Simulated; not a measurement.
# Geometry relaxation, with input and output: CrAs (part 1 of 2)

- system: CrAs (F-43m, 2 atoms in the cell)
- method: DFT PBE, scalar-relativistic, plane waves, PAW, spin-polarised

The structure was made by swapping elements on the sites of another compound; it need not be a known phase. It belongs to a series of runs on one base structure; here: Ga -> Cr on all its sites, cell and atoms relaxed. Figures and captions count atoms from 1; the log counts them from 0 in places.

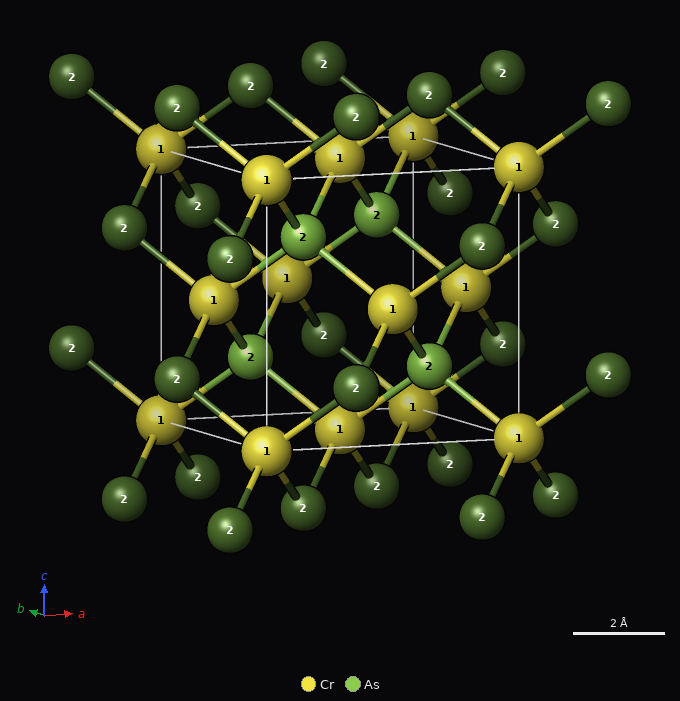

*The input geometry (ball-and-stick view of the cell 4 times as large as that of the calculation, set on its symmetry axes, seen slightly off an axis; neighbours outside the cell are drawn fainter; atoms are numbered from 1 in the order of the input).*

Near neighbours in the crystal (not all of them lie inside the picture): Cr has 4 As at 2.60 Å; As has 4 Cr at 2.60 Å.

Key numbers

| quantity | value |
| --- | --- |
| outcome | converged |
| space group (tolerance 0.01 Å) | F-43m (216) |
| electrons treated | 29 |
| free energy | −8233.3860 eV |
| Fermi energy | 8.892 eV |
| gap on the k-point mesh | none (metallic) |
| net moment of the cell | 3.00 μB |
| integrated absolute moment | 3.62 μB |
| pressure | −0.01 GPa |
| final volume | 44.92 Å³ |
| largest force (length of the vector) at the end | under 0.001 eV/Å |
| final cell | a = 3.990 Å, b = 3.990 Å, c = 3.990 Å, α = 60.00°, β = 60.00°, γ = 60.00° |
| hardware | 1 thread of Intel Xeon @ 2.90GHz (Ice Lake), 192 GiB of memory available, shared host |
| wall time | 26 s |
| peak memory | 0.41 GiB |

The input
```yaml
crystal:
  lattice:
    - [0.0, 3.0064647505, 3.0064647505]
    - [3.0064647505, 0.0, 3.0064647505]
    - [3.0064647505, 3.0064647505, 0.0]
  atoms:
    - { symbol: Cr, position: [0.0, 0.0, 0.0], spin: 3.47 }
    - { symbol: As, position: [0.25, 0.25, 0.25], spin: -0.36 }
basis:
  ecutwfc: 420
kpoints:
  mp_grid: { grid: [6, 6, 6] }
hamiltonian:
  xc: pbe
scf:
  occupations: { method: gaussian, width: 0.1 }
output:
  forces: true
  stress: true
  eigenvalues: true
  populations: true
magnetization:
  spin_polarized: true
relax:
  adjacent_minimum: "off"
  f_tol: 0.05
  max_steps: 60
  cell: { stress_tol: 0.5 }
```

Launched with:
```bash
dft run input.yaml --threads 1 --pin off --max-ram 2560MiB --backend cpu --events-out ev --progress --plain --runs-dir out
```

Output
```
Engine: dft, x86_64-unknown-linux-gnu
Pseudopotentials: kind: paw
Pseudopotential: Cr, paw, valence charge 14, recommended cutoff 420 eV (normal), Cr.paw
Pseudopotential: As, paw, valence charge 15, recommended cutoff 420 eV (normal), As.paw
Functional definition: PBE
  parameter kappa = 0.804
  parameter beta = 0.06672455060314922
  exchange = pbe_x(kappa = kappa, mu = beta*pi^2/3)
  correlation = pbe_c(beta = beta)
Crystal: 2 atoms, lattice volume = 54.350 Å³
Basis set: ecut = 420 eV, 1067 PW (Γ), exchange–correlation on 60×60×60 points (8 copies of the dense FFT grid, shifted against one another)
Bands: 21, of which v1, the nominal top of the filled ones, is band 15 counted from 1 (14 counted from 0)
Symmetry: 24 space group operations
Space group: F-43m (ITA 216), of the structure as read, at distance tolerance 3.8e-5 Å
Magnetic group: BNS 216.74 (UNI 1576), of the structure as read, at distance tolerance 3.8e-5 Å
k-points: 16 of 216 (time reversal used)
Non-local potential: Cr, projectors of the file, l = 0: 3, l = 1: 2, l = 2: 3, l = 3: 1
Non-local potential: As, projectors of the file, l = 0: 2, l = 1: 2, l = 2: 3, l = 3: 1
PAW form: soft (Blöchl's): semilocal exchange-correlation on the pseudo side does not see the compensation charge
PAW one-centre angular grid: Cr, 590 points (default); XC on 64 Gauss nodes
PAW one-centre angular grid: As, 590 points (default); XC on 64 Gauss nodes
Initial density: superposition of atomic densities (chi_scale 0.1, normalization cell)
Starting moments: Σ|m| = 3.83 μB on 2 of 2 sites
Initial wavefunctions: pseudopotential atomic-orbital guess
Functional: x = pbe(κ = 0.804, μ = 0.2195149727645171), c = pbe(β = 0.06672455060314922)
SCF iter   1: F=—  HF=-8232.270528 eV  |F-HF|=—  |Δ(HF+E_count)|=         —  Δρ=3.46e-2 (↑3.46e-2 ↓3.29e-2)  dr2=2.90e0  dr2_m=2.07e-2  M=3.000 μB ∫|m|=3.582 μB  β_m=0.30  ethr=3.10e-3  ⟨swp⟩=4.7  Hψ=2656  notcnv=0
Mixer restart at iter 1: flushing history
preconditioner: auto → none  [insulator: Δε(μ)=0.130 eV  Ē_g=7.371 eV  σ=0.100 eV  W_gap=0.64  n_scr=14 (ndim 8)  ℏωp=16.7 eV  f_vac=0.027  D(μ)=0.94/eV (n_scr^D=0)  ε∞_Penn≈6.1]
SCF iter   2: F=—  HF=-8232.760349 eV  |F-HF|=—  |Δ(HF+E_count)|=   4.90e-1  Δρ=2.07e-2 (↑2.07e-2 ↓1.35e-2)  dr2=1.43e-1  dr2_m=9.86e-2  M=3.000 μB ∫|m|=3.740 μB  β_m=0.30  ethr=3.10e-3  ⟨swp⟩=3.0  Hψ=1607  notcnv=0  defer=51
SCF iter   3: F=—  HF=-8232.884014 eV  |F-HF|=—  |Δ(HF+E_count)|=         —  Δρ=1.52e-2 (↑1.45e-2 ↓1.52e-2)  dr2=7.33e-2  dr2_m=8.93e-2  M=3.000 μB ∫|m|=3.899 μB  β_m=0.30  ethr=4.94e-4  ⟨swp⟩=2.2  Hψ=1035  notcnv=0  defer=51
Mixer restart at iter 3: flushing history
SCF iter   4: F=—  HF=-8232.972289 eV  |F-HF|=—  |Δ(HF+E_count)|=   8.83e-2  Δρ=1.16e-2 (↑1.05e-2 ↓1.16e-2)  dr2=4.01e-2  dr2_m=5.03e-2  M=3.000 μB ∫|m|=3.921 μB  β_m=0.65  ethr=2.53e-4  ⟨swp⟩=1.5  Hψ=715  notcnv=0  defer=51
SCF iter   5: F=—  HF=-8233.087233 eV  |F-HF|=—  |Δ(HF+E_count)|=   1.15e-1  Δρ=4.61e-3 (↑4.61e-3 ↓4.04e-4)  dr2=1.31e-2  dr2_m=2.39e-3  M=3.000 μB ∫|m|=4.018 μB  β_m=0.48  ethr=1.38e-4  ⟨swp⟩=2.0  Hψ=1005  notcnv=0  defer=51
SCF iter   6: F=—  HF=-8233.084203 eV  |F-HF|=—  |Δ(HF+E_count)|=   3.03e-3  Δρ=7.26e-4 (↑7.26e-4 ↓5.80e-4)  dr2=2.71e-4  dr2_m=1.17e-4  M=3.000 μB ∫|m|=3.997 μB  β_m=0.74  ethr=4.52e-5  ⟨swp⟩=2.3  Hψ=1092  notcnv=0  defer=51
SCF iter   7: F=—  HF=-8233.084258 eV  |F-HF|=—  |Δ(HF+E_count)|=   5.52e-5  Δρ=1.60e-4 (↑1.60e-4 ↓9.35e-5)  dr2=8.66e-6  dr2_m=5.39e-6  M=3.000 μB ∫|m|=3.997 μB  β_m=0.84  ethr=9.34e-7  ⟨swp⟩=1.8  Hψ=751  notcnv=0  defer=51
SCF iter   8: F=—  HF=-8233.084259 eV  |F-HF|=—  |Δ(HF+E_count)|=   9.22e-7  Δρ=4.12e-5 (↑4.12e-5 ↓1.21e-5)  dr2=1.11e-6  dr2_m=1.94e-7  M=3.000 μB ∫|m|=3.997 μB  β_m=0.81  ethr=2.99e-8  ⟨swp⟩=2.1  Hψ=797  notcnv=0  defer=51
SCF iter   9: F=—  HF=-8233.084260 eV  |F-HF|=—  |Δ(HF+E_count)|=   3.52e-7  Δρ=1.01e-5 (↑1.01e-5 ↓3.39e-6)  dr2=1.06e-7  dr2_m=8.71e-9  M=3.000 μB ∫|m|=3.997 μB  β_m=0.80  ethr=3.83e-9  ⟨swp⟩=2.4  Hψ=949  notcnv=0  defer=51
SCF iter  10: F=—  HF=-8233.084260 eV  |F-HF|=—  |Δ(HF+E_count)|=   3.80e-8  Δρ=2.32e-6 (↑2.32e-6 ↓9.44e-7)  dr2=4.18e-9  dr2_m=6.28e-10  M=3.000 μB ∫|m|=3.997 μB  β_m=0.70  ethr=3.67e-10  ⟨swp⟩=2.0  Hψ=1008  notcnv=0  defer=51
SCF iter  11: F=-8233.084260 eV  HF=-8233.084260 eV  |F-HF|=1.84e-10  |Δ(HF+E_count)|=  1.35e-10  Δρ=6.34e-7 (↑6.34e-7 ↓2.75e-7)  dr2=4.13e-10  dr2_m=5.56e-11  M=3.000 μB ∫|m|=3.997 μB  ethr=1.44e-11  ⟨swp⟩=5.3  Hψ=2504  notcnv=0
SCF 1 converged in 11 iterations: F = -8233.084260 eV  dr2 = 4.13e-10
  greatest PAW one-centre occupation: 1.000 electrons in one spin orbital (limit 2), on the Cr atom at site 0 (counted from 0), in its partial waves of l = 0
relax step   1: F+E_penalty+E_count = -8233.08425967 eV  Δ(F+E_penalty+E_count) = +0.000e0 eV  max|allowed force component| = 3.469e-17 eV/Å  Δτ_max = 0.0000 Å  P = -8.527 GPa  Ω = 54.350 Å³  (11 SCF iters, dr2 threshold 1.00e-7 eV, accepted)
Crystal: 2 atoms, lattice volume = 46.782 Å³
Basis set: ecut = 420 eV, 941 PW (Γ), exchange–correlation on 60×60×60 points (8 copies of the dense FFT grid, shifted against one another)
Initial density: handed on by an earlier stage of this run
Starting moments: Σ|m| = 3.83 μB on 2 of 2 sites; this step starts from the density that it was given
Initial wavefunctions: those handed on with the density
iter 1 solved again at ethr=2.93e-4 eV; its pass at ethr=3.10e-3 eV (dr2=8.49e-2 eV) is discarded
SCF iter   1: F=—  HF=-8233.344526 eV  |F-HF|=—  |Δ(HF+E_count)|=         —  Δρ=1.93e-2 (↑1.93e-2 ↓7.96e-3)  dr2=8.59e-2  dr2_m=7.71e-2  M=3.000 μB ∫|m|=3.651 μB  β_m=0.30  ethr=2.93e-4  ⟨swp⟩=1.0  Hψ=3536  notcnv=0
preconditioner: auto → none  [insulator: Δε(μ)=0.200 eV  Ē_g=7.945 eV  σ=0.100 eV  W_gap=0.83  n_scr=14 (ndim 8)  ℏωp=18.0 eV  f_vac=0.028  D(μ)=0.74/eV (n_scr^D=0)  ε∞_Penn≈6.1]
SCF iter   2: F=—  HF=-8233.343213 eV  |F-HF|=—  |Δ(HF+E_count)|=   1.31e-3  Δρ=7.61e-3 (↑5.67e-3 ↓7.61e-3)  dr2=4.12e-3  dr2_m=1.75e-2  M=3.000 μB ∫|m|=3.698 μB  β_m=0.34  ethr=2.93e-4  ⟨swp⟩=2.3  Hψ=1052  notcnv=0
SCF iter   3: F=—  HF=-8233.359736 eV  |F-HF|=—  |Δ(HF+E_count)|=   1.65e-2  Δρ=5.16e-3 (↑5.16e-3 ↓4.43e-3)  dr2=1.78e-3  dr2_m=9.46e-3  M=3.000 μB ∫|m|=3.692 μB  β_m=0.51  ethr=1.42e-5  ⟨swp⟩=2.0  Hψ=1311  notcnv=0
SCF iter   4: F=—  HF=-8233.371182 eV  |F-HF|=—  |Δ(HF+E_count)|=   1.14e-2  Δρ=2.85e-4 (↑2.85e-4 ↓1.99e-4)  dr2=1.06e-4  dr2_m=1.08e-5  M=3.000 μB ∫|m|=3.701 μB  β_m=0.68  ethr=6.14e-6  ⟨swp⟩=2.0  Hψ=1029  notcnv=0  defer=1
SCF iter   5: F=—  HF=-8233.371237 eV  |F-HF|=—  |Δ(HF+E_count)|=   5.55e-5  Δρ=4.56e-5 (↑4.56e-5 ↓4.42e-5)  dr2=8.12e-7  dr2_m=6.36e-7  M=3.000 μB ∫|m|=3.701 μB  β_m=0.74  ethr=3.65e-7  ⟨swp⟩=2.0  Hψ=824  notcnv=0  defer=5
SCF iter   6: F=—  HF=-8233.371240 eV  |F-HF|=—  |Δ(HF+E_count)|=   2.66e-6  Δρ=1.26e-5 (↑1.02e-5 ↓1.26e-5)  dr2=9.05e-8  dr2_m=3.59e-8  M=3.000 μB ∫|m|=3.701 μB  β_m=0.66  ethr=2.80e-9  ⟨swp⟩=2.0  Hψ=1140  notcnv=0  defer=5
SCF iter   7: F=—  HF=-8233.371240 eV  |F-HF|=—  |Δ(HF+E_count)|=   2.78e-8  Δρ=5.99e-6 (↑5.99e-6 ↓5.01e-6)  dr2=4.36e-9  dr2_m=1.09e-8  M=3.000 μB ∫|m|=3.701 μB  β_m=0.76  ethr=3.12e-10  ⟨swp⟩=2.0  Hψ=1011  notcnv=0  defer=5
SCF iter   8: F=-8233.371240 eV  HF=-8233.371240 eV  |F-HF|=7.40e-10  |Δ(HF+E_count)|=   3.72e-8  Δρ=1.16e-6 (↑1.16e-6 ↓7.25e-7)  dr2=3.34e-10  dr2_m=3.13e-10  M=3.000 μB ∫|m|=3.701 μB  ethr=1.50e-11  ⟨swp⟩=1.8  Hψ=2094  notcnv=0
SCF 2 converged in 8 iterations: F = -8233.371240 eV  dr2 = 3.34e-10
relax step   2: F+E_penalty+E_count = -8233.37124015 eV  Δ(F+E_penalty+E_count) = -2.870e-1 eV  max|allowed force component| = 3.701e-17 eV/Å  Δτ_max = 0.0000 Å  P = -2.604 GPa  Ω = 46.782 Å³  energy of the carried Pulay correction = +1.153e-3 eV  (8 SCF iters, dr2 threshold 2.00e-7 eV, accepted)
Crystal: 2 atoms, lattice volume = 44.089 Å³
Basis set: ecut = 420 eV, 869 PW (Γ), exchange–correlation on 60×60×60 points (8 copies of the dense FFT grid, shifted against one another)
iter 1 solved again at ethr=4.46e-5 eV; its pass at ethr=3.10e-3 eV (dr2=1.29e-2 eV) is discarded
SCF iter   1: F=—  HF=-8233.376829 eV  |F-HF|=—  |Δ(HF+E_count)|=         —  Δρ=7.75e-3 (↑7.75e-3 ↓3.30e-3)  dr2=1.31e-2  dr2_m=1.19e-2  M=2.997 μB ∫|m|=3.585 μB  β_m=0.30  ethr=4.46e-5  ⟨swp⟩=1.0  Hψ=3404  notcnv=0
preconditioner: auto → none  [insulator: Δε(μ)=0.206 eV  Ē_g=8.215 eV  σ=0.100 eV  W_gap=0.85  n_scr=14 (ndim 8)  ℏωp=18.5 eV  f_vac=0.022  D(μ)=0.69/eV (n_scr^D=0)  ε∞_Penn≈6.1]
SCF iter   2: F=—  HF=-8233.377701 eV  |F-HF|=—  |Δ(HF+E_count)|=   8.72e-4  Δρ=3.17e-3 (↑2.28e-3 ↓3.17e-3)  dr2=7.88e-4  dr2_m=2.74e-3  M=2.999 μB ∫|m|=3.603 μB  β_m=0.33  ethr=4.46e-5  ⟨swp⟩=2.1  Hψ=977  notcnv=0
SCF iter   3: F=—  HF=-8233.381351 eV  |F-HF|=—  |Δ(HF+E_count)|=   3.65e-3  Δρ=2.05e-3 (↑2.05e-3 ↓1.93e-3)  dr2=2.37e-4  dr2_m=1.53e-3  M=2.999 μB ∫|m|=3.601 μB  β_m=0.56  ethr=2.72e-6  ⟨swp⟩=2.2  Hψ=1110  notcnv=0
SCF iter   4: F=—  HF=-8233.384129 eV  |F-HF|=—  |Δ(HF+E_count)|=   2.78e-3  Δρ=9.14e-5 (↑8.60e-5 ↓9.14e-5)  dr2=1.43e-5  dr2_m=1.11e-6  M=3.000 μB ∫|m|=3.603 μB  β_m=0.68  ethr=8.18e-7  ⟨swp⟩=2.0  Hψ=992  notcnv=0
SCF iter   5: F=—  HF=-8233.384138 eV  |F-HF|=—  |Δ(HF+E_count)|=   8.30e-6  Δρ=2.54e-5 (↑2.54e-5 ↓1.90e-5)  dr2=6.68e-7  dr2_m=9.04e-8  M=3.000 μB ∫|m|=3.603 μB  β_m=0.63  ethr=4.92e-8  ⟨swp⟩=3.0  Hψ=1141  notcnv=0
SCF iter   6: F=—  HF=-8233.384138 eV  |F-HF|=—  |Δ(HF+E_count)|=   5.11e-8  Δρ=8.51e-6 (↑8.04e-6 ↓8.51e-6)  dr2=2.39e-8  dr2_m=1.98e-8  M=3.000 μB ∫|m|=3.603 μB  β_m=0.70  ethr=2.30e-9  ⟨swp⟩=2.0  Hψ=1007  notcnv=0
SCF iter   7: F=-8233.384138 eV  HF=-8233.384138 eV  |F-HF|=4.53e-9  |Δ(HF+E_count)|=   8.23e-8  Δρ=2.80e-6 (↑2.80e-6 ↓2.57e-6)  dr2=2.41e-9  dr2_m=2.37e-9  M=3.000 μB ∫|m|=3.603 μB  ethr=8.23e-11  ⟨swp⟩=1.6  Hψ=1995  notcnv=0
SCF 3 converged in 7 iterations: F = -8233.384138 eV  dr2 = 2.41e-9
relax step   3: F+E_penalty+E_count = -8233.38413790 eV  Δ(F+E_penalty+E_count) = -1.290e-2 eV  max|allowed force component| = 2.544e-17 eV/Å  Δτ_max = 0.0000 Å  P = +1.344 GPa  Ω = 44.089 Å³  energy of the carried Pulay correction = +1.607e-3 eV  (7 SCF iters, dr2 threshold 2.00e-7 eV, accepted)
Crystal: 2 atoms, lattice volume = 44.921 Å³
Basis set: ecut = 420 eV, 893 PW (Γ), exchange–correlation on 60×60×60 points (8 copies of the dense FFT grid, shifted against one another)
iter 1 solved again at ethr=6.04e-6 eV; its pass at ethr=3.10e-3 eV (dr2=1.75e-3 eV) is discarded
SCF iter   1: F=—  HF=-8233.386454 eV  |F-HF|=—  |Δ(HF+E_count)|=         —  Δρ=2.58e-3 (↑2.58e-3 ↓9.61e-4)  dr2=1.80e-3  dr2_m=1.24e-3  M=3.000 μB ∫|m|=3.639 μB  β_m=0.65  ethr=6.04e-6  ⟨swp⟩=1.0  Hψ=3463  notcnv=0
preconditioner: auto → none  [insulator: Δε(μ)=0.209 eV  Ē_g=8.140 eV  σ=0.100 eV  W_gap=0.85  n_scr=14 (ndim 8)  ℏωp=18.4 eV  f_vac=0.032  D(μ)=0.69/eV (n_scr^D=0)  ε∞_Penn≈6.1]
SCF iter   2: F=—  HF=-8233.386890 eV  |F-HF|=—  |Δ(HF+E_count)|=   4.36e-4  Δρ=1.14e-3 (↑1.14e-3 ↓8.21e-4)  dr2=1.36e-3  dr2_m=2.30e-5  M=3.000 μB ∫|m|=3.630 μB  β_m=0.37  ethr=6.04e-6  ⟨swp⟩=2.0  Hψ=1223  notcnv=0
SCF iter   3: F=—  HF=-8233.386875 eV  |F-HF|=—  |Δ(HF+E_count)|=   1.50e-5  Δρ=5.29e-4 (↑4.35e-4 ↓5.29e-4)  dr2=2.05e-5  dr2_m=8.78e-5  M=3.000 μB ∫|m|=3.634 μB  β_m=0.59  ethr=4.69e-6  ⟨swp⟩=2.0  Hψ=1101  notcnv=0
SCF iter   4: F=—  HF=-8233.387298 eV  |F-HF|=—  |Δ(HF+E_count)|=   4.23e-4  Δρ=9.96e-5 (↑5.50e-5 ↓9.96e-5)  dr2=1.52e-5  dr2_m=3.80e-7  M=3.000 μB ∫|m|=3.633 μB  β_m=0.79  ethr=7.07e-8  ⟨swp⟩=2.0  Hψ=1129  notcnv=0
SCF iter   5: F=—  HF=-8233.387368 eV  |F-HF|=—  |Δ(HF+E_count)|=   7.03e-5  Δρ=2.96e-5 (↑2.73e-5 ↓2.96e-5)  dr2=2.32e-6  dr2_m=2.33e-8  M=3.000 μB ∫|m|=3.633 μB  β_m=0.71  ethr=5.23e-8  ⟨swp⟩=2.0  Hψ=1106  notcnv=0
SCF iter   6: F=—  HF=-8233.387375 eV  |F-HF|=—  |Δ(HF+E_count)|=   6.50e-6  Δρ=1.38e-5 (↑1.38e-5 ↓1.27e-5)  dr2=3.45e-7  dr2_m=8.64e-9  M=3.000 μB ∫|m|=3.633 μB  β_m=0.83  ethr=7.99e-9  ⟨swp⟩=2.0  Hψ=1009  notcnv=0
SCF iter   7: F=—  HF=-8233.387377 eV  |F-HF|=—  |Δ(HF+E_count)|=   2.14e-6  Δρ=3.01e-6 (↑3.01e-6 ↓2.29e-6)  dr2=1.21e-8  dr2_m=7.95e-10  M=3.000 μB ∫|m|=3.633 μB  β_m=0.85  ethr=1.19e-9  ⟨swp⟩=2.0  Hψ=1140  notcnv=0
SCF iter   8: F=-8233.387377 eV  HF=-8233.387377 eV  |F-HF|=3.14e-9  |Δ(HF+E_count)|=   6.70e-8  Δρ=1.73e-6 (↑1.73e-6 ↓8.23e-7)  dr2=3.61e-9  dr2_m=1.26e-10  M=3.000 μB ∫|m|=3.633 μB  ethr=4.18e-11  ⟨swp⟩=1.6  Hψ=2000  notcnv=0
SCF 4 converged in 8 iterations: F = -8233.387377 eV  dr2 = 3.61e-9
```
